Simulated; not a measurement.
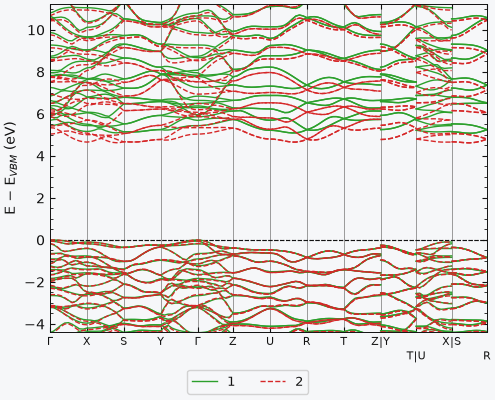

Band structures of HfO2, space group Pca2_1, 12 atoms in the cell (a = 5.22 Å, b = 5.00 Å, c = 5.03 Å, α = 90.00°, β = 90.00°, γ = 90.00°), by two methods on the same cell. Each is counted from its own valence-band top.

Question: Which curve is which? The methods: PBEsol+U (3.5 eV), PBEsol+U (1 eV).

Answer: 1 is PBEsol+U (3.5 eV); 2 is PBEsol+U (1 eV). PBEsol+U (3.5 eV) gives a gap of 5.08 eV along the path and PBEsol+U (1 eV) gives a gap of 4.62 eV along the path.

Settings. PBEsol+U (3.5 eV): Hf d U = 3.5 eV, built-in PAW, no spin polarisation, no spin-orbit coupling, 5×6×5 k mesh, 420 eV cutoff, Fermi-Dirac smearing of 0.05 eV. PBEsol+U (1 eV): Hf d U = 1 eV, built-in PAW, no spin polarisation, no spin-orbit coupling, 5×6×5 k mesh, 420 eV cutoff, Fermi-Dirac smearing of 0.05 eV.

Points of the k mesh that the path doesn't sample narrow the gap to 5.00 eV (PBEsol+U (3.5 eV)) and 4.54 eV (PBEsol+U (1 eV)). In reduced coordinates of the cell that was run, X is (0, 0.5, 0), S is (0, 0.5, 0.5), Y is (0, 0, 0.5), Z is (0.5, 0, 0), U is (0.5, 0.5, 0), R is (0.5, 0.5, 0.5) and T is (0.5, 0, 0.5). The cell is at 7 GPa in PBEsol+U (3.5 eV) and 3 GPa in PBEsol+U (1 eV). Spin-orbit coupling is left out, which matters for Hf. The PAW data sets were made with another functional. The usual form of HfO2 is monoclinic.

Run times: of two timed runs behind this (PBEsol+U band structure; inputs of 12 atoms), the shorter took 2.1 min of wall time and the longer 2.3 min, on 2 threads of Arm Neoverse V1 or Intel Xeon Platinum 8259CL (Skylake/Cascade Lake). Launch command: `dft run input.yaml --threads 2 --pin off --max-ram 5120MiB --backend cpu --events-out ev --progress --plain --runs-dir out`. The hosts were shared, so the times are rough. The program was a development build.
